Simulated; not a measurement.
**Geometry relaxation of TiAl**

- system: TiAl (2 atoms in the cell)
- method: DFT PBEsol, scalar-relativistic, plane waves, PAW, no spin polarisation

The structure derives from a Materials Project entry. Figures and captions count atoms from 1; the log counts them from 0 in places.

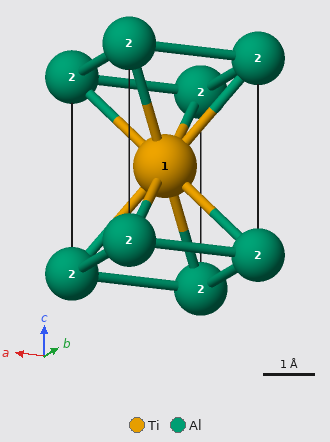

Figure 1. The input geometry (ball-and-stick view of the cell of the calculation, seen at an oblique angle; atoms are numbered from 1 in the order of the input). An atom can appear more than once, as a periodic image. Near neighbours in the periodic cell (some may lie outside the picture): Ti has 8 Al at 2.84 Å and 4 Ti at 2.81 Å; Al has 4 Al at 2.81 Å and 8 Ti at 2.84 Å.

### Summary

- outcome: converged
- space group (tolerance 0.01 Å): P4/mmm (123)
- electrons treated: 15
- free energy: −2999.2702 eV
- Fermi energy: 11.248 eV
- gap on the k-point mesh: none (metallic)
- pressure: −0.04 GPa
- final volume: 31.56 Å³
- largest force (length of the vector) at the end: under 0.001 eV/Å
- final cell: a = 2.795 Å, b = 2.795 Å, c = 4.041 Å, α = 90.00°, β = 90.00°, γ = 90.00°
- hardware: 1 thread of Intel Xeon @ 2.50GHz (Skylake/Cascade Lake), 32 GiB of memory available, shared host
- wall time: 20 s
- peak memory: 0.45 GiB

### The input
```yaml
crystal:
  lattice:
    - [2.81075181, 0.0, 0.0]
    - [0.0, 2.81075181, 0.0]
    - [0.0, 0.0, 4.06642192]
  atoms:
    - { symbol: Ti, position: [0.5, 0.5, 0.5] }
    - { symbol: Al, position: [0.0, 0.0, 0.0] }
basis:
  ecutwfc: 420
kpoints:
  mp_grid: { grid: [14, 14, 10] }
hamiltonian:
  xc: pbesol
scf:
  occupations: { method: gaussian, width: 0.1 }
output:
  forces: true
  stress: true
  eigenvalues: true
  write_density: true
  write_potential: true
  elf: true
  volumetric_format: npy
relax:
  adjacent_minimum: "off"
  f_tol: 0.005
  max_steps: 80
  cell: { stress_tol: 0.05 }
```

Launched with:
```bash
dft run input.yaml --threads 1 --pin off --max-ram 2560MiB --backend cpu --events-out ev --progress --plain --runs-dir out
```

### The program's output
```
Engine: dft, x86_64-unknown-linux-gnu
Pseudopotentials: kind: paw
Pseudopotential: Ti, paw, valence charge 12, recommended cutoff 420 eV (normal), Ti.paw
Pseudopotential: Al, paw, valence charge 3, recommended cutoff 420 eV (normal), Al.paw
Functional definition: PBEsol
  exchange = pbesol_x
  correlation = pbesol_c
Crystal: 2 atoms, lattice volume = 32.126 Å³
Basis set: ecut = 420 eV, 649 PW (Γ), exchange–correlation on 40×40×60 points (8 copies of the dense FFT grid, shifted against one another)
Bands: 12, of which v1, the nominal top of the filled ones, is band 8 counted from 1 (7 counted from 0)
Symmetry: 16 space group operations
Space group: P4/mmm (ITA 123), of the structure as read, at distance tolerance 3.2e-5 Å
k-points: 216 of 1960
Non-local potential: Ti, projectors of the file, l = 0: 3, l = 1: 2, l = 2: 3, l = 3: 1
Non-local potential: Al, projectors of the file, l = 0: 2, l = 1: 2, l = 2: 1
PAW form: soft (Blöchl's): semilocal exchange-correlation on the pseudo side does not see the compensation charge
PAW frozen core: Ti, regenerated for the run's functional, and the local potential with it (the file was generated under x = pbe(κ = 0.804, μ = 0.2195149727645171), c = pbe(β = 0.06672455060314922))
PAW frozen core: Al, regenerated for the run's functional, and the local potential with it (the file was generated under x = pbe(κ = 0.804, μ = 0.2195149727645171), c = pbe(β = 0.06672455060314922))
PAW one-centre angular grid: Ti, 590 points (default); XC on 64 Gauss nodes
PAW one-centre angular grid: Al, 110 points (default); XC on 64 Gauss nodes
Initial density: superposition of atomic densities (neutral atoms: chi_scale 0, normalization atom), corrected by the library's trained network
Initial wavefunctions: pseudopotential atomic-orbital guess
Functional: x = pbesol(κ = 0.804, μ = 0.12345679012345678), c = pbesol(β = 0.046)
SCF iter   1: F=—  HF=-2999.267978 eV  |F-HF|=—  |Δ(HF+E_count)|=         —  Δρ=4.54e-3  dr2=4.65e-3  ethr=1.77e-3  ⟨swp⟩=4.9  Hψ=13078  notcnv=0
preconditioner: auto → none  [metal: Δε(μ)=0.034 eV  Ē_g=5.343 eV  σ=0.100 eV  W_gap=0.19  n_scr=6 (ndim 8)  ℏωp=17.3 eV  f_vac=0.000  D(μ)=1.70/eV (n_scr^D=16)  sad-step TF]
SCF iter   2: F=—  HF=-2999.266783 eV  |F-HF|=—  |Δ(HF+E_count)|=   1.19e-3  Δρ=2.21e-3  dr2=1.77e-3  ethr=3.10e-5  ⟨swp⟩=1.5  Hψ=4808  notcnv=0
SCF iter   3: F=—  HF=-2999.266383 eV  |F-HF|=—  |Δ(HF+E_count)|=   4.00e-4  Δρ=3.60e-4  dr2=4.08e-5  ethr=1.18e-5  ⟨swp⟩=2.1  Hψ=3390  notcnv=0
SCF iter   4: F=—  HF=-2999.266365 eV  |F-HF|=—  |Δ(HF+E_count)|=   1.80e-5  Δρ=1.20e-4  dr2=4.24e-6  ethr=2.72e-7  ⟨swp⟩=2.1  Hψ=3419  notcnv=0
SCF iter   5: F=—  HF=-2999.266365 eV  |F-HF|=—  |Δ(HF+E_count)|=   3.55e-7  Δρ=4.00e-5  dr2=4.65e-7  ethr=2.83e-8  ⟨swp⟩=1.1  Hψ=2571  notcnv=0
SCF iter   6: F=-2999.266364 eV  HF=-2999.266364 eV  |F-HF|=3.71e-9  |Δ(HF+E_count)|=   3.86e-8  Δρ=6.90e-6  dr2=1.13e-8  ethr=6.67e-10  ⟨swp⟩=7.2  Hψ=11616  notcnv=0
SCF 1 converged in 6 iterations: F = -2999.266364 eV  dr2 = 1.13e-8
  greatest PAW one-centre occupation: 0.999 electrons in one spin orbital (limit 2), on the Ti atom at site 0 (counted from 0), in its partial waves of l = 0
relax step   1: F+E_penalty+E_count = -2999.26636447 eV  Δ(F+E_penalty+E_count) = +0.000e0 eV  max|allowed force component| = 1.311e-29 eV/Å  Δτ_max = 0.0000 Å  P = -2.106 GPa  Ω = 32.126 Å³  (6 SCF iters, dr2 threshold 1.00e-7 eV, accepted)
Crystal: 2 atoms, lattice volume = 31.210 Å³
Basis set: ecut = 420 eV, 617 PW (Γ), exchange–correlation on 40×40×60 points (8 copies of the dense FFT grid, shifted against one another)
Initial density: handed on by an earlier stage of this run
Initial wavefunctions: those handed on with the density
iter 1 solved again at ethr=2.86e-6 eV; its pass at ethr=3.10e-3 eV (dr2=4.29e-4 eV) is discarded
SCF iter   1: F=—  HF=-2999.269194 eV  |F-HF|=—  |Δ(HF+E_count)|=         —  Δρ=1.01e-3  dr2=4.42e-4  ethr=2.86e-6  ⟨swp⟩=1.9  Hψ=16659  notcnv=0
preconditioner: auto → none  [metal: Δε(μ)=0.017 eV  Ē_g=5.468 eV  σ=0.100 eV  W_gap=0.10  n_scr=6 (ndim 8)  ℏωp=17.6 eV  f_vac=0.000  D(μ)=1.64/eV (n_scr^D=14)]
SCF iter   2: F=—  HF=-2999.268999 eV  |F-HF|=—  |Δ(HF+E_count)|=   1.96e-4  Δρ=3.99e-4  dr2=3.13e-5  ethr=2.86e-6  ⟨swp⟩=2.0  Hψ=3335  notcnv=0
SCF iter   3: F=—  HF=-2999.268984 eV  |F-HF|=—  |Δ(HF+E_count)|=   1.48e-5  Δρ=1.06e-4  dr2=2.38e-6  ethr=2.08e-7  ⟨swp⟩=2.2  Hψ=3099  notcnv=0
iter 4 did not close the SCF: its close was put off for the readings that it lacked (scf_convergence_deferred on its scf_iter line)
SCF iter   4: F=-2999.268983 eV  HF=-2999.268983 eV  |F-HF|=7.38e-9  |Δ(HF+E_count)|=   8.69e-7  Δρ=9.60e-6  dr2=1.53e-8  ethr=1.58e-8  ⟨swp⟩=2.0  Hψ=3349  notcnv=0
iter 5 did not close the SCF: its close was put off for the readings that it lacked (scf_convergence_deferred on its scf_iter line)
SCF iter   5: F=-2999.268983 eV  HF=-2999.268983 eV  |F-HF|=2.86e-10  |Δ(HF+E_count)|=   9.21e-9  Δρ=2.04e-6  dr2=9.23e-10  ethr=1.02e-10  ⟨swp⟩=2.7  Hψ=4293  notcnv=0
SCF iter   6: F=-2999.268983 eV  HF=-2999.268983 eV  |F-HF|=9.09e-12  |Δ(HF+E_count)|=  3.09e-11  Δρ=1.83e-7  dr2=1.14e-11  ethr=6.15e-12  ⟨swp⟩=3.9  Hψ=10311  notcnv=0
SCF 2 converged in 6 iterations: F = -2999.268983 eV  dr2 = 1.14e-11
relax step   2: F+E_penalty+E_count = -2999.26898326 eV  Δ(F+E_penalty+E_count) = -2.619e-3 eV  max|allowed force component| = 1.738e-30 eV/Å  Δτ_max = 0.0000 Å  P = +1.346 GPa  Ω = 31.210 Å³  energy of the carried Pulay correction = +2.178e-4 eV  (6 SCF iters, dr2 threshold 2.00e-7 eV, accepted)
Crystal: 2 atoms, lattice volume = 31.561 Å³
iter 1 solved again at ethr=4.18e-7 eV; its pass at ethr=3.10e-3 eV (dr2=6.27e-5 eV) is discarded
SCF iter   1: F=—  HF=-2999.270356 eV  |F-HF|=—  |Δ(HF+E_count)|=         —  Δρ=3.92e-4  dr2=6.80e-5  ethr=4.18e-7  ⟨swp⟩=2.0  Hψ=16509  notcnv=0
preconditioner: auto → none  [metal: Δε(μ)=0.020 eV  Ē_g=5.412 eV  σ=0.100 eV  W_gap=0.11  n_scr=6 (ndim 8)  ℏωp=17.5 eV  f_vac=0.000  D(μ)=1.66/eV (n_scr^D=14)]
SCF iter   2: F=—  HF=-2999.270327 eV  |F-HF|=—  |Δ(HF+E_count)|=   2.92e-5  Δρ=1.57e-4  dr2=4.85e-6  ethr=4.18e-7  ⟨swp⟩=2.0  Hψ=3344  notcnv=0
SCF iter   3: F=—  HF=-2999.270324 eV  |F-HF|=—  |Δ(HF+E_count)|=   2.78e-6  Δρ=4.16e-5  dr2=3.82e-7  ethr=3.23e-8  ⟨swp⟩=2.3  Hψ=3120  notcnv=0
iter 4 did not close the SCF: its close was put off for the readings that it lacked (scf_convergence_deferred on its scf_iter line)
SCF iter   4: F=-2999.270324 eV  HF=-2999.270324 eV  |F-HF|=1.04e-9  |Δ(HF+E_count)|=   1.41e-7  Δρ=3.80e-6  dr2=2.59e-9  ethr=2.55e-9  ⟨swp⟩=2.0  Hψ=3343  notcnv=0
iter 5 did not close the SCF: its close was put off for the readings that it lacked (scf_convergence_deferred on its scf_iter line)
SCF iter   5: F=-2999.270324 eV  HF=-2999.270324 eV  |F-HF|=2.91e-11  |Δ(HF+E_count)|=   1.30e-9  Δρ=7.07e-7  dr2=1.06e-10  ethr=1.73e-11  ⟨swp⟩=2.6  Hψ=3876  notcnv=0
SCF iter   6: F=-2999.270324 eV  HF=-2999.270324 eV  |F-HF|=9.09e-13  |Δ(HF+E_count)|=  5.46e-12  Δρ=7.15e-8  dr2=1.97e-12  ethr=1.00e-12  ⟨swp⟩=3.8  Hψ=9844  notcnv=0
SCF 3 converged in 6 iterations: F = -2999.270324 eV  dr2 = 1.97e-12
relax step   3: F+E_penalty+E_count = -2999.27032381 eV  Δ(F+E_penalty+E_count) = -1.341e-3 eV  max|allowed force component| = 7.987e-30 eV/Å  Δτ_max = 0.0000 Å  P = -0.034 GPa  Ω = 31.561 Å³  energy of the carried Pulay correction = +1.336e-4 eV  (6 SCF iters, dr2 threshold 2.00e-7 eV, accepted)
Initial wavefunctions: pseudopotential atomic-orbital guess (no wavefunctions were taken with the density)
iter 1 solved again at ethr=3.59e-9 eV; its pass at ethr=3.10e-3 eV (dr2=5.38e-7 eV) is discarded
SCF iter   1: F=—  HF=-2999.270204 eV  |F-HF|=—  |Δ(HF+E_count)|=         —  Δρ=1.25e-5  dr2=5.53e-9  ethr=3.59e-9  ⟨swp⟩=3.0  Hψ=20635  notcnv=0
preconditioner: auto → none  [metal: Δε(μ)=0.020 eV  Ē_g=5.414 eV  σ=0.100 eV  W_gap=0.11  n_scr=6 (ndim 8)  ℏωp=17.5 eV  f_vac=0.000  D(μ)=1.66/eV (n_scr^D=14)]
SCF iter   2: F=—  HF=-2999.270204 eV  |F-HF|=—  |Δ(HF+E_count)|=   6.05e-7  Δρ=6.14e-6  dr2=1.71e-9  ethr=3.69e-11  ⟨swp⟩=2.2  Hψ=4007  notcnv=0
SCF iter   3: F=—  HF=-2999.270204 eV  |F-HF|=—  |Δ(HF+E_count)|=   2.85e-9  Δρ=1.07e-6  dr2=9.24e-10  ethr=1.14e-11  ⟨swp⟩=2.0  Hψ=3321  notcnv=0
SCF iter   4: F=—  HF=-2999.270204 eV  |F-HF|=—  |Δ(HF+E_count)|=  2.18e-10  Δρ=3.85e-7  dr2=9.38e-11  ethr=6.16e-12  ⟨swp⟩=2.0  Hψ=3206  notcnv=0
iter 5 did not close the SCF: its close was put off for the readings that it lacked (scf_convergence_deferred on its scf_iter line)
SCF iter   5: F=-2999.270204 eV  HF=-2999.270204 eV  |F-HF|=5.00e-12  |Δ(HF+E_count)|=  1.91e-11  Δρ=1.34e-7  dr2=8.09e-12  ethr=1.00e-12  ⟨swp⟩=1.1  Hψ=2632  notcnv=0
SCF iter   6: F=-2999.270204 eV  HF=-2999.270204 eV  |F-HF|=0.00e0  |Δ(HF+E_count)|=  4.55e-13  Δρ=8.02e-9  dr2=1.03e-14  ethr=1.00e-12  ⟨swp⟩=3.5  Hψ=8592  notcnv=0
SCF 4 converged in 6 iterations: F = -2999.270204 eV  dr2 = 1.03e-14
relax step   4: F+E_penalty+E_count = -2999.27020438 eV  Δ(F+E_penalty+E_count) = +1.194e-4 eV  max|allowed force component| = 4.733e-30 eV/Å  Δτ_max = 0.0000 Å  P = -0.042 GPa  Ω = 31.561 Å³  stress off target by 4.36e-2 GPa  SCF on the basis re-selected at this cell (its energy is not comparable with the rows above)  (6 SCF iters)
```

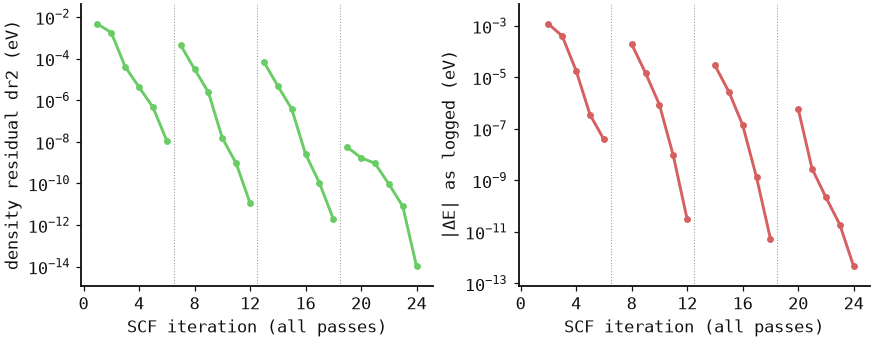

Figure 2. Convergence of the self-consistent field: density residual dr2 and size of the energy change against the SCF iteration. The dotted lines part the SCF passes of the relaxation: geometry steps, rejected trials and re-solves on a re-selected basis. The passes take 6, 6, 6 and 6 iterations.

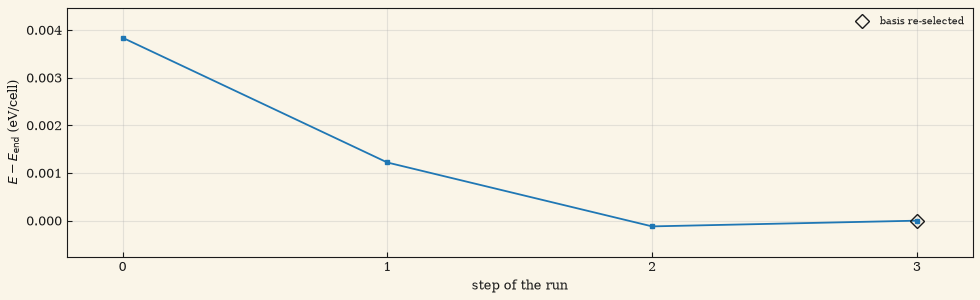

Figure 3. Progress of the relaxation, step by step (the first geometry is step 0 here and step 1 in the log).

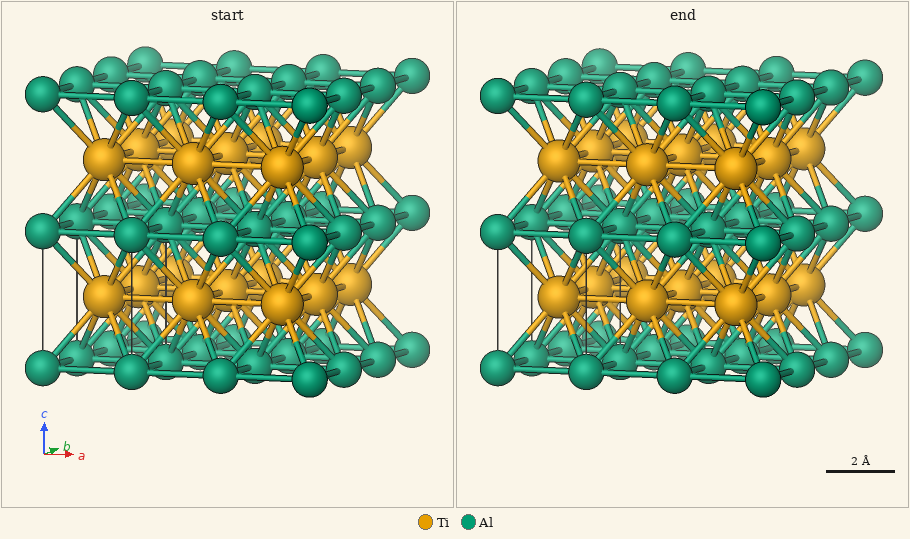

Figure 4. Before (left) and after (right) the relaxation, at one scale (ball-and-stick view of the cell of the calculation, repeated 3 × 3 × 2, seen slightly off an axis). The atoms keep their places relative to the cell (all moves are under 0.005 Å). The drawn cell changes as follows: a = b 2.811 → 2.795 Å (−0.6 %), c 4.066 → 4.041 Å (−0.6 %); the volume changes by −1.8 %. Among the contacts that change: Ti1–Al2 2.843 → 2.826 Å, Ti1–Ti1 2.811 → 2.795 Å, Al2–Al2 2.811 → 2.795 Å. The space group stays P4/mmm (No. 123). The energy falls by 4.0 meV per cell of the calculation in 2 geometry steps. All forces vanish by symmetry, so only the cell relaxes. The pressure goes from −2.11 to −0.04 GPa. A last SCF at the same geometry on a re-selected plane-wave basis shifts the energy by +0.1 meV per cell of the calculation. (Atoms are counted from 1 in the order of the input.)

```
basis re-selected at this cell: Δ(F+E_penalty+E_count) = +1.194e-4 eV, ΔP = -0.008 GPa vs the last step (what re-selecting the basis moved, of the pressure what is left beyond the Pulay correction that the steps carried, after the strain that the cell walked since its last selection, with what the two solves' SCF thresholds leave and, on support functions, any second-order correction that the steps lacked; it is no measure of the basis error at this ecutwfc). This SCF's stress stands 4.36e-2 GPa from its target on what of the cell is left free (relax.cell.stress_tol is 5.00e-2 GPa) and its largest allowed force component is 4.73e-30 eV/Å (relax.f_tol is 5.00e-3 eV/Å): within both
SCF converged after 6 iterations
Free energy (F): -2999.270204 eV
Harris-Foulkes:  -2999.270204 eV  (|F-HF|=0.00e0)
Internal energy: -2999.261885 eV  (E = F + TS)
E sigma→0 (E₀):  -2999.266045 eV
Entropy (-TS):   -0.008319 eV (-4.160 meV/atom)
Fermi energy:    11.248364 eV
--- Per-component energies (eV) ---
  E_band       = -159.270062
  E_kinetic    = 297.384587
  E_local      = -1065.215470  (includes V_loc(G=0)·N_el)
  E_nonlocal   = 20.563730
  E_hartree    = 457.394944
  E_xc         = -136.988351
  E_vxc        = -151.815311  (∫ρ·V_xc dr)
  E_paw        = -1477.925503  (= ΣΔE_a)
  E_vpaw       = -174.977600  (= ΣTr[D̂ρ^β])
  E_aug_tail   = 0.000116  (compensation charges beyond the density's cutoff)
  E_ewald      = -1094.634461
  E_core_change = 0.158523  (= ΣΔE_core)
  E_smearing   = -0.008319  (= −TS)
  E_closure    = -0.000000  (closes the sum)
  Σ components = -2999.270204   (vs F -2999.270204, Δ=0.00e0)
--- Forces (eV/Å), atoms counted from 1 ---
  atom   1  Ti     0.00000000     0.00000000     0.00000000
  atom   2  Al    -0.00000000     0.00000000     0.00000000
  max |Σ_I F_I| component: 9.47e-30 eV/Å
--- Stress (GPa, compression-positive) ---
       -0.043593       0.000000       0.000000
        0.000000      -0.043593       0.000000
        0.000000       0.000000      -0.038763
  P = ⅓ Tr σ = -0.0420 GPa (-0.420 kbar)
--- Band table (eV; the first three rows and the last of 216) ---
  k-point 0: bands = ["-45.0603", "-21.5685", "-21.1037", "-21.1037", "2.0933", "9.3002", "10.3670", "10.8907", "13.4865", "13.4865", "14.6579", "17.5960"]
  k-point 1: bands = ["-45.0602", "-21.5704", "-21.1036", "-21.1036", "2.1873", "8.8953", "10.3828", "11.0875", "13.4483", "13.4483", "14.6592", "17.8938"]
  k-point 2: bands = ["-45.0600", "-21.5754", "-21.1035", "-21.1035", "2.4604", "8.0457", "10.4249", "11.3990", "13.3525", "13.3525", "14.6627", "18.6648"]
  k-point 215: bands = ["-44.9282", "-21.5577", "-21.5577", "-21.4543", "8.6259", "8.9319", "8.9319", "13.1942", "13.4401", "13.9455", "15.5265", "15.5265"]
--- Relaxed structure (3 steps of the walk, 3 accepted, 1 SCFs on fresh bases) ---
  F+E_penalty+E_count = -2999.27020438 eV   max|allowed force component| = 4.733e-30 eV/Å   (the final SCF, on the basis selected at the relaxed cell)
  cell:  # Å, volume = 31.5612 Å³
    - [2.794636019487557, 1.7028530545607093e-34, 0.0]
    - [1.7028530545607093e-34, 2.794636019487557, 0.0]
    - [0.0, 0.0, 4.0411369869956015]
  atoms:
    - { symbol: Ti, position: [0.5, 0.5, 0.5] }
    - { symbol: Al, position: [2.7408039906408325e-34, 8.364269990969337e-39, 0.0] }
```

### Trajectory as extended XYZ (Å, eV, eV/Å), 4 frames, from step=1 to step=4
```
2
Lattice="2.8108 0.0000 0.0000 0.0000 2.8108 0.0000 0.0000 0.0000 4.0664" Properties=species:S:1:pos:R:3:forces:R:3 step=1 energy=-2999.26636 pressure_GPa=-2.11
Ti    1.4054    1.4054    2.0332    0.0000   0.0000   0.0000
Al    0.0000    0.0000    0.0000    0.0000   0.0000   0.0000
2
Lattice="2.7847 0.0000 0.0000 0.0000 2.7847 0.0000 0.0000 0.0000 4.0248" Properties=species:S:1:pos:R:3:forces:R:3 step=2 energy=-2999.26898 pressure_GPa=1.35
Ti    1.3924    1.3924    2.0124    0.0000   0.0000   0.0000
Al    0.0000    0.0000    0.0000    0.0000   0.0000   0.0000
2
Lattice="2.7946 0.0000 0.0000 0.0000 2.7946 0.0000 0.0000 0.0000 4.0411" Properties=species:S:1:pos:R:3:forces:R:3 step=3 energy=-2999.27032 pressure_GPa=-0.03
Ti    1.3973    1.3973    2.0206    0.0000   0.0000   0.0000
Al    0.0000    0.0000    0.0000    0.0000   0.0000   0.0000
2
Lattice="2.7946 0.0000 0.0000 0.0000 2.7946 0.0000 0.0000 0.0000 4.0411" Properties=species:S:1:pos:R:3:forces:R:3 step=4 energy=-2999.27020 pressure_GPa=-0.04
Ti    1.3973    1.3973    2.0206    0.0000   0.0000   0.0000
Al    0.0000    0.0000    0.0000    0.0000   0.0000   0.0000
```

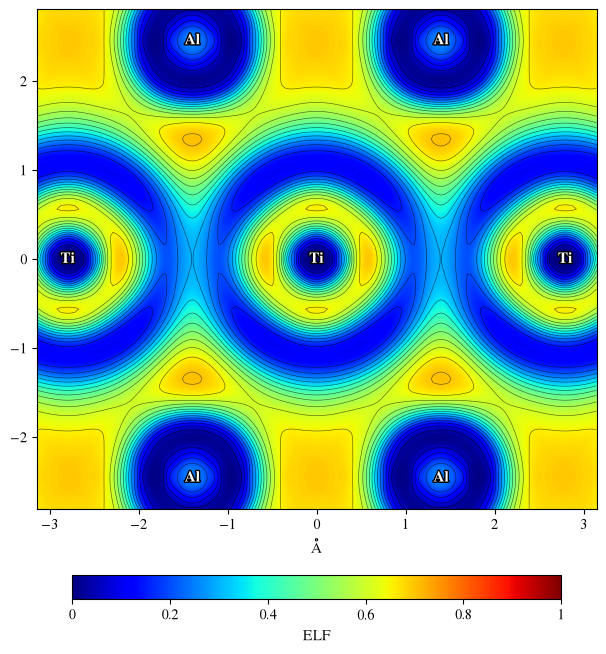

Figure 5. ELF on the (011) plane of the conventional cell. Ti–Ti (2.79 Å): the ELF is about 0.30 at the midpoint; no localised pair between them. Al–Al (2.79 Å): the ELF peaks at about 0.70 between the atoms. Ti–Al (2.83 Å): the ELF is about 0.35 at the midpoint (metallic bonding. The strong features right at Ti lie inside the PAW spheres (semicore, d or f shells) and say nothing about bonding. The plotted fields are those of the smooth pseudo-waves, so they aren't physical inside the PAW spheres.

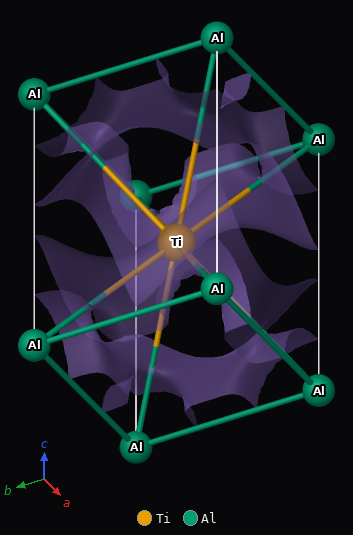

Figure 6. Isosurface of the ELF at 0.6 (purple), seen at an oblique angle. Only the valence region is drawn (cores and ρ < 0.01 e/Å³ removed). Sticks mark near contacts. The outline is the cell set on symmetry axes. Along the contacts the grid gives the following. Ti–Ti (2.79 Å): the ELF is about 0.30 at the midpoint (no localised pair between them). Al–Al (2.79 Å): the ELF peaks at about 0.70 between the atoms.
